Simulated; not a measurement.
**MgTe: one change and its effect**

System: MgTe (Fm-3m, 2 atoms in the cell).
Method of run 1: Hartree–Fock for a periodic cell, built-in PAW, no spin polarisation.

The structure derives from a Materials Project entry. Text and figures count atoms from 1; the logs count them from 0 in places.

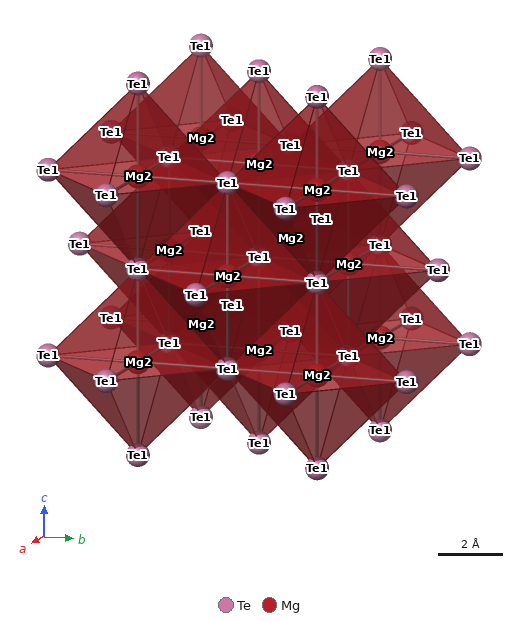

Fig. 1: The structure as given in the input (polyhedral view of the cell 4 times as large as that of the calculation, set on its symmetry axes, seen slightly off an axis; polyhedra are completed across the faces of the cell; atoms are numbered from 1 in the order of the input). An atom can appear more than once, as a periodic image.

**Input file, run 1**
```yaml
crystal:
  lattice:
    - [0.0, 2.97239522, 2.97239522]
    - [2.97239522, 0.0, 2.97239522]
    - [2.97239522, 2.97239522, 0.0]
  atoms:
    - { symbol: Te, position: [0.5, 0.5, 0.5] }
    - { symbol: Mg, position: [0.0, 0.0, 0.0] }
hamiltonian:
  xc: hf
  pseudopotentials: { kind: paw }
kpoints:
  mp_grid: { grid: [4, 4, 4] }
scf:
  occupations: { method: fermi_dirac, width: 0.05 }
output:
  forces: true
  stress: true
  eigenvalues: true
relax:
  f_tol: 0.01
  max_steps: 40
  cell: { stress_tol: 0.05 }
```

Hardware: 1 × NVIDIA H100 80GB HBM3, 2 threads of AMD EPYC (Zen 3), 1656 GiB of memory available, shared host.

**Output, shortened to warnings, some set-up lines, iterations and results (run 1)**
```
Basis set: ecut = 420 eV, 965 PW (Γ)
Symmetry: 48 space group operations
k-points: 8 of 64
Initial density: superposition of atomic densities (neutral atoms: chi_scale 0, normalization atom), corrected by the library's trained network
[...]
SCF iter   1: F=—  HF=-8816.416059 eV  |F-HF|=—  |Δ(HF+E_count)|=         —  Δρ=4.68e-3  dr2=6.85e-3  ethr=1.77e-3  ⟨swp⟩=10.2  Hψ=645  notcnv=0
SCF iter   2: F=—  HF=-8816.412758 eV  |F-HF|=—  |Δ(HF+E_count)|=   3.30e-3  Δρ=1.44e-3  dr2=9.36e-4  ethr=2.63e-5  ⟨swp⟩=4.2  Hψ=400  notcnv=0  defer=1
SCF iter   3: F=—  HF=-8816.412882 eV  |F-HF|=—  |Δ(HF+E_count)|=   1.24e-4  Δρ=2.53e-4  dr2=3.42e-5  ethr=1.31e-7  ⟨swp⟩=2.1  Hψ=556  notcnv=0
SCF iter   4: F=-8816.412932 eV  HF=-8816.412931 eV  |F-HF|=8.93e-7  |Δ(HF+E_count)|=   4.88e-5  Δρ=5.49e-5  dr2=2.35e-6  ethr=1.31e-7  ⟨swp⟩=3.0  Hψ=276  notcnv=0
SCF 1 stopped early in 4 iterations: F = -8816.412932 eV  dr2 = 2.35e-6
[... 112 lines ...]
SCF 24 stopped early in 3 iterations: F = -8834.001144 eV  dr2 = 2.06e-10
SCF iter   1: F=—  HF=-8834.001144 eV  |F-HF|=—  |Δ(HF+E_count)|=         —  Δρ=2.00e-7  dr2=3.36e-11  ethr=8.46e-12  ⟨swp⟩=9.8  Hψ=468  notcnv=0
SCF iter   2: F=-8834.001144 eV  HF=-8834.001144 eV  |F-HF|=7.28e-12  |Δ(HF+E_count)|=  9.09e-12  Δρ=1.12e-7  dr2=7.08e-12  ethr=1.00e-12  ⟨swp⟩=4.2  Hψ=272  notcnv=0
SCF 25 converged in 2 iterations: F = -8834.001144 eV  dr2 = 7.08e-12
relax step   5: F+E_penalty+E_count = -8834.00114401 eV  Δ(F+E_penalty+E_count) = -1.716e-3 eV  max|allowed force component| = 1.376e-29 eV/Å  Δτ_max = 0.0000 Å  P = +0.008 …
basis re-selected at this cell: Δ(F+E_penalty+E_count) = -1.716e-3 eV, ΔP = -0.002 GPa vs the last step (what re-selecting the basis moved, of the pressure what is left beyond the Pulay correction that the steps carried, after the strain that the cell walked since its last selection, with what the …
hybrid SCF converged: 4 outer / 12 inner (+0 warm-up), last move |dexx| = 1.08e-11 eV, tail = 1.59e-11 eV
Stability not checked: this state was not tested for a lower state beside it, because the functional holds exact exchange (a hybrid, or Hartree-Fock), whose exchange loop this test does not read (fock_operator; see scf.lower_state_search)
Free energy (F): -8834.001144 eV
Frozen-core exchange: fock
Harris-Foulkes:  -8834.001144 eV  (|F-HF|=7.28e-12)
Internal energy: -8834.001144 eV  (E = F + TS)
E sigma→0 (E₀):  -8834.001144 eV
Fermi energy:    7.811819 eV
--- Per-component energies (eV) ---
  E_band       = -898.492176
  E_kinetic    = 256.920542
  E_local      = -2863.099035  (includes V_loc(G=0)·N_el)
  E_nonlocal   = -232.774708
  E_hartree    = 1386.507006
  E_xc         = 0.000000
  E_vxc        = 0.000000  (∫ρ·V_xc dr)
  E_exx        = -430.532320  (= α·E_x^exact, valence–valence)
  E_paw        = -4608.125781  (= ΣΔE_a)
  E_vpaw       = 28.511939  (= ΣTr[D̂ρ^β])
  E_aug_tail   = -0.000223  (compensation charges beyond the density's cutoff)
  E_ewald      = -2342.362966
  E_core_change = -0.533660  (= ΣΔE_core)
  E_smearing   = -0.000000  (= −TS)
  E_closure    = 0.000000  (closes the sum)
  Σ components = -8834.001144   (vs F -8834.001144, Δ=0.00e0)
--- Forces (eV/Å), atoms counted from 1 ---
  atom   1  Te    -0.00000000     0.00000000     0.00000000
  atom   2  Mg     0.00000000    -0.00000000    -0.00000000
  max |Σ_I F_I| component: 2.72e-29 eV/Å
--- Stress (GPa, compression-positive) ---
        0.007502      -0.000000      -0.000000
        0.000000       0.007502      -0.000000
       -0.000000      -0.000000       0.007502
  P = ⅓ Tr σ = 0.0075 GPa (0.075 kbar)
--- Relaxed structure (4 steps of the walk, 4 accepted, 1 SCFs on fresh bases) ---
  F+E_penalty+E_count = -8834.00114401 eV   max|allowed force component| = 1.376e-29 eV/Å   (the final SCF, on the basis selected at the relaxed cell)
  cell:  # Å, volume = 56.4348 Å³
    - [-8.279979553455333e-34, 3.0444282337503665, 3.0444282337503665]
[...]
```

For run 2 the input was changed thus:
```diff
-  xc: hf
+  xc: { exchange: pbe, correlation: pbe, exx: { coeff: 0.25, omega: 0.3 } }
```

Predict how the results change.

The total energies belong to different methods, so their difference says nothing on which is more stable or more accurate. The gap on the mesh goes from 6.21 to 0.91 eV. The volume per atom goes from 28.22 to 26.37 Å³.

**Output, shortened to warnings, some set-up lines, iterations and results (run 2)**
```
Basis set: ecut = 420 eV, 965 PW (Γ), exchange–correlation on 60×60×60 points (8 copies of the dense FFT grid, shifted against one another)
Symmetry: 48 space group operations
k-points: 8 of 64
Initial density: superposition of atomic densities (neutral atoms: chi_scale 0, normalization atom), corrected by the library's trained network
[...]
SCF iter   1: F=—  HF=-8905.295405 eV  |F-HF|=—  |Δ(HF+E_count)|=         —  Δρ=5.19e-4  dr2=1.29e-4  ethr=1.77e-3  ⟨swp⟩=9.8  Hψ=606  notcnv=0
SCF iter   2: F=—  HF=-8905.295740 eV  |F-HF|=—  |Δ(HF+E_count)|=   3.34e-4  Δρ=2.59e-4  dr2=2.92e-5  ethr=4.95e-7  ⟨swp⟩=5.0  Hψ=465  notcnv=0
SCF iter   3: F=-8905.295795 eV  HF=-8905.295795 eV  |F-HF|=9.43e-8  |Δ(HF+E_count)|=   5.55e-5  Δρ=3.43e-5  dr2=6.62e-7  ethr=2.54e-9  ⟨swp⟩=3.5  Hψ=549  notcnv=0
SCF 1 stopped early in 3 iterations: F = -8905.295795 eV  dr2 = 6.62e-7
SCF iter   1: F=—  HF=-8910.200718 eV  |F-HF|=—  |Δ(HF+E_count)|=         —  Δρ=3.47e-3  dr2=4.58e-3  ethr=2.55e-8  ⟨swp⟩=9.1  Hψ=778  notcnv=0
[... 53 lines ...]
SCF 11 converged in 5 iterations: F = -8910.200761 eV  dr2 = 6.72e-12
SCF iter   1: F=—  HF=-8910.200761 eV  |F-HF|=—  |Δ(HF+E_count)|=         —  Δρ=1.65e-7  dr2=2.49e-11  ethr=1.02e-11  ⟨swp⟩=12.8  Hψ=550  notcnv=0
SCF iter   2: F=-8910.200761 eV  HF=-8910.200761 eV  |F-HF|=0.00e0  |Δ(HF+E_count)|=  3.64e-12  Δρ=5.69e-8  dr2=5.65e-13  ethr=1.00e-12  ⟨swp⟩=2.0  Hψ=241  notcnv=0
SCF 12 converged in 2 iterations: F = -8910.200761 eV  dr2 = 5.65e-13
relax step   4: F+E_penalty+E_count = -8910.20076149 eV  Δ(F+E_penalty+E_count) = -4.216e-5 eV  max|allowed force component| = 8.546e-31 eV/Å  Δτ_max = 0.0000 Å  P = -0.000 …
basis re-selected at this cell: Δ(F+E_penalty+E_count) = -4.216e-5 eV, ΔP = -0.000 GPa vs the last step (what re-selecting the basis moved, of the pressure what is left beyond the Pulay correction that the steps carried, after the strain that the cell walked since its last selection, with what the …
hybrid SCF converged: 2 outer / 7 inner (+0 warm-up), last move |dexx| = 7.96e-13 eV, tail = 1.36e-12 eV
Stability not checked: this state was not tested for a lower state beside it, because the functional holds exact exchange (a hybrid, or Hartree-Fock), whose exchange loop this test does not read (fock_operator; see scf.lower_state_search)
Free energy (F): -8910.200761 eV
Frozen-core exchange: fock
Harris-Foulkes:  -8910.200761 eV  (|F-HF|=0.00e0)
Internal energy: -8910.200750 eV  (E = F + TS)
E sigma→0 (E₀):  -8910.200756 eV
Entropy (-TS):   -0.000011 eV (-0.006 meV/atom)
Fermi energy:    7.759020 eV
--- Per-component energies (eV) ---
  E_band       = -664.688289
  E_kinetic    = 257.357006
  E_local      = -2792.751554  (includes V_loc(G=0)·N_el)
  E_nonlocal   = -216.413123
  E_hartree    = 1352.356898
  E_xc         = -126.790776
  E_vxc        = -116.781212  (∫ρ·V_xc dr)
  E_exx        = -92.104224  (= α·E_x^exact, valence–valence)
  E_paw        = -4895.795772  (= ΣΔE_a)
  E_vpaw       = -316.604546  (= ΣTr[D̂ρ^β])
  E_aug_tail   = -0.000176  (compensation charges beyond the density's cutoff)
  E_ewald      = -2395.837540
  E_core_change = -0.221488  (= ΣΔE_core)
  E_smearing   = -0.000011  (= −TS)
  E_closure    = -0.000000  (closes the sum)
  Σ components = -8910.200761   (vs F -8910.200761, Δ=-1.82e-12)
--- Forces (eV/Å), atoms counted from 1 ---
  atom   1  Te    -0.00000000    -0.00000000     0.00000000
  atom   2  Mg    -0.00000000    -0.00000000     0.00000000
  max |Σ_I F_I| component: 1.97e-30 eV/Å
--- Stress (GPa, compression-positive) ---
       -0.000323      -0.000000      -0.000000
       -0.000000      -0.000323      -0.000000
       -0.000000      -0.000000      -0.000323
  P = ⅓ Tr σ = -0.0003 GPa (-0.003 kbar)
--- Relaxed structure (3 steps of the walk, 3 accepted, 1 SCFs on fresh bases) ---
  F+E_penalty+E_count = -8910.20076149 eV   max|allowed force component| = 8.546e-31 eV/Å   (the final SCF, on the basis selected at the relaxed cell)
  cell:  # Å, volume = 52.7397 Å³
[...]
```

**The two runs side by side**

| quantity | run 1 | run 2 |
| --- | --- | --- |
| outcome | converged | converged |
| free energy per atom (eV) | −4417.0006 | −4455.1004 |
| gap on the mesh (eV) | 6.21 | 0.91 |
| pressure (GPa) | 0.01 | 0.00 |
| volume per atom (Å³) | 28.22 | 26.37 |
| largest force (eV/Å) | 0.000 | 0.000 |
| irreducible k-points | 8 | 8 |
| wall time (shared host) | 88 s | 80 s |

For run 1: Points of doubt noted for this run: forces on files of another functional.
